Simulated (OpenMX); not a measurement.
# Energy of BN along an even scaling of the cell

System: BN (F-43m, 2 atoms in the cell).
Method: Kohn-Sham DFT of a periodic cell, PBE, OpenMX 2013 PBE set, no spin polarisation (OpenMX 3.8.5).

The 7 runs differ only in the geometry, by an even scaling of the cell at fixed fractional positions. The structure derives from a Materials Project entry.

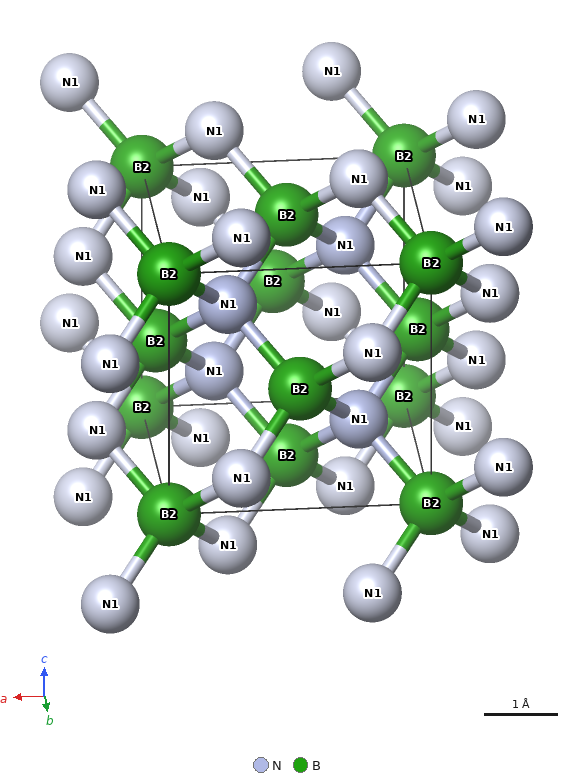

Figure 1. The structure of run 4 (ball-and-stick view of the cell 4 times as large as that of the calculation, set on its symmetry axes, seen at an oblique angle; neighbours outside the cell are drawn fainter; atoms are numbered from 1 in the order of the input). An atom can appear more than once, as a periodic image.

## Input of run 4
```
System.CurrrentDirectory             ./
System.Name                          BN
DATA.PATH                            ./DFT_DATA13
level.of.stdout                      1
level.of.fileout                     1
Species.Number                       2
<Definition.of.Atomic.Species
  N   N6.0-s2p2d1            N_PBE13
  B   B7.0-s2p2d1            B_PBE13
Definition.of.Atomic.Species>

Atoms.Number                         2
Atoms.SpeciesAndCoordinates.Unit     FRAC
<Atoms.SpeciesAndCoordinates
    1  N     0.2500000000    0.2500000000    0.2500000000   2.500  2.500
    2  B     0.0000000000    0.0000000000    0.0000000000   1.500  1.500
Atoms.SpeciesAndCoordinates>

Atoms.UnitVectors.Unit               Ang
<Atoms.UnitVectors
     0.0000000000    1.8130010000    1.8130010000
     1.8130010000    0.0000000000    1.8130010000
     1.8130010000    1.8130010000    0.0000000000
Atoms.UnitVectors>

scf.XcType                           GGA-PBE
scf.SpinPolarization                 off
scf.ElectronicTemperature            580.226
scf.energycutoff                     400.0
scf.maxIter                          100
scf.EigenvalueSolver                 band
scf.Kgrid                            13 13 13
scf.Mixing.Type                      rmm-diisk
scf.Init.Mixing.Weight               0.05
scf.Min.Mixing.Weight                0.001
scf.Max.Mixing.Weight                0.3
scf.Mixing.History                   25
scf.Mixing.StartPulay                8
scf.criterion                        1.0e-8
scf.stress.tensor                    on
MD.Type                              nomd
```

Command:
```bash
openmx BN.dat -nt 1 > BN.std
```

Run 2 has the same physical settings and fractional positions; its lattice vectors (Å) are:
```
   0.000000    1.788498    1.788498
   1.788498    0.000000    1.788498
   1.788498    1.788498    0.000000
```

## Results, with one run withheld

| run | volume per atom (Å³) | free energy per atom, from the lowest run given (meV) | gap on the mesh (eV) |
| --- | --- | --- | --- |
| 1 | 5.602 | 29.45 | 4.74 |
| 2 | 5.721 | ? | ? |
| 3 | 5.840 | 3.51 | 4.71 |
| 4 | 5.959 | 0.00 | 4.69 |
| 5 | 6.078 | 2.03 | 4.68 |
| 6 | 6.198 | 9.15 | 4.66 |
| 7 | 6.317 | 20.92 | 4.64 |

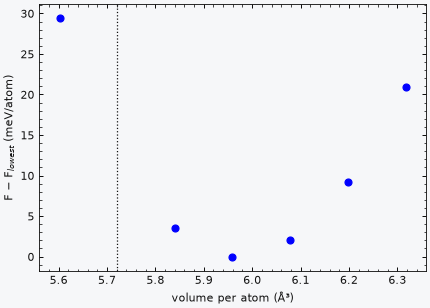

Figure 2. Free energy per atom of the runs given; the dotted line marks run 2.

Estimate the energy of run 2 from the others.

A cubic polynomial in V^(−2/3) (the Birch–Murnaghan form), fitted to the 6 runs given, misses them by at most 0.02 meV per atom. With x = V^(−2/3) − 0.30315 Å⁻², it reads F = 0.011872 − 202.64 x + 1.687e+05 x² − 99326 x³ (meV per atom). At run 2 it gives 13.14 meV per atom, and the run itself gives 13.14. The fit has its minimum at 5.973 Å³ per atom, where V d²F/dV² gives 371 GPa: the bulk modulus at this level, since symmetry fixes the shape and the positions. The gap on the mesh goes, without turning, from 4.74 eV in run 1 to 4.64 eV in run 7; run 2 has 4.73 eV. These are gaps of this functional on this mesh, which can miss the band edges; they aren't the measured gap.

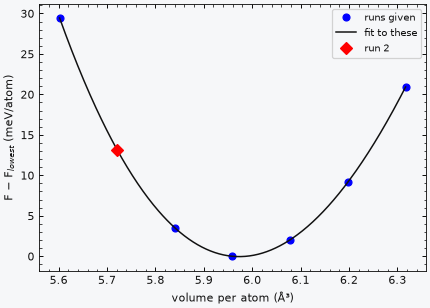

Figure 3. The fit and the withheld run.

## Some lines of the output (run 2)
```
[...]
  Cell_Volume =     77.213256067625 (Bohr^3)
        Total energy (Hartree) at MD = 1
   kloop=0
   kloop=1
   kloop=1098
```

Notes: With a small basis of atomic orbitals these values can differ much from converged plane-wave results.

Cost: 7 timed runs behind this (PBE single point; inputs of 2 atoms) took 2.1 to 2.6 min of wall time each (median 2.3 min), on one thread of Arm Neoverse V1. The hosts were shared, so the times are rough.
